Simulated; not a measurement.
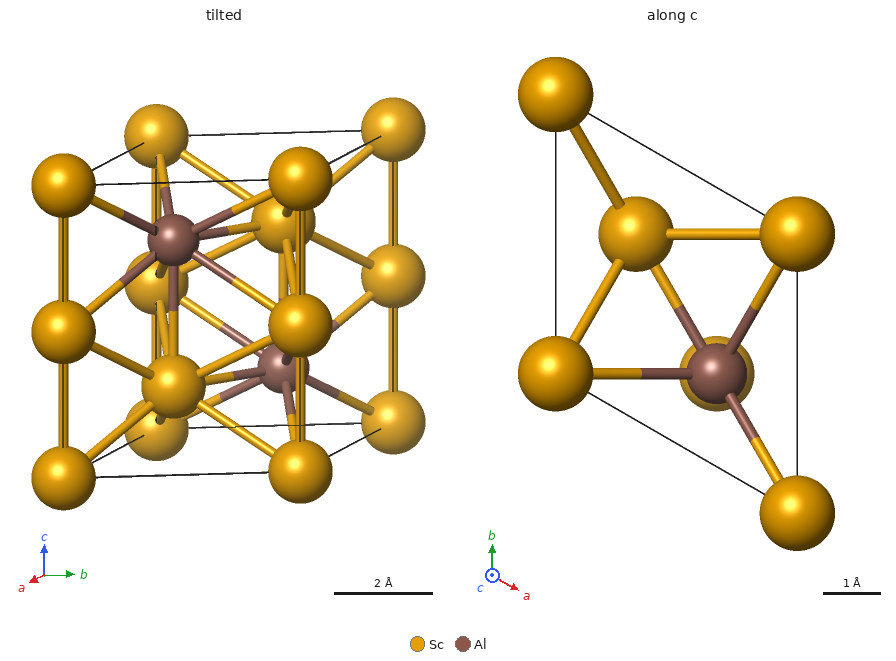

Ball-and-stick drawing of the structure, looking slightly off an axis and along the c axis. Lines trace the edges of the conventional unit cell. Cell: a = 4.90 Å, b = 4.90 Å, c = 6.16 Å, α = 90.00°, β = 90.00°, γ = 120.00°.

The structure comes from a structure listed in the Materials Project. Earlier steps of the study may have refined or changed the cell and positions. It was run through an electronic-structure code as a DFT input.

**Caption:**

Formula: Sc2Al. It is primitive hexagonal, space group P6_3/mmc (No. 194). Among the common structure types it is Ni₂In type. With Z = 2, the cell contains 4 Sc, 2 Al. Every Al atom has eleven Sc at about 2.8 to 3.2 Å as neighbours. Sc takes two kinds of site: 2a with eight Sc and six Al (about 3.1 to 3.2 Å to Sc, 3.2 Å to Al); 2d with six Sc and five Al (about 3.2 Å to Sc, 2.8 to 3.1 Å to Al). The bonds build a three-dimensional framework.

Theory: DFT r2SCAN, scalar-relativistic, plane waves, PAW. Numerical settings: E_cut = 500 eV, k-points on a 12×12×6 grid, Gaussian smearing of 0.1 eV, no spin polarisation.

**What does the calculation say: metal or gapped?**

No gap: in this calculation bands cross the Fermi level.

**List the Bader charges.**

Sc +1.21 e; Al -2.43 e.

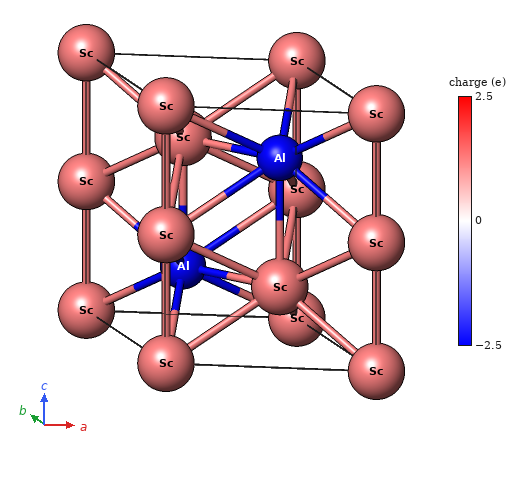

The atoms coloured by those charges. The run's cell of 6 atoms is drawn.

**Does this geometry sit at a stationary point of the energy?**

Nearly. All forces vanish to within 0.01 eV/Å. The pressure is -0.3 GPa, so the cell would contract.

The r2SCAN single point behind this (6 atoms in its input) needed 92 s of wall time on one thread of Intel Xeon 6975P-C (Granite Rapids), with a peak memory of 1.1 GiB. Command: `dft run input.yaml --threads 1 --pin off --max-ram 2560MiB --backend cpu --events-out ev --progress --plain --runs-dir out`. The host was shared, and the program was a development build.
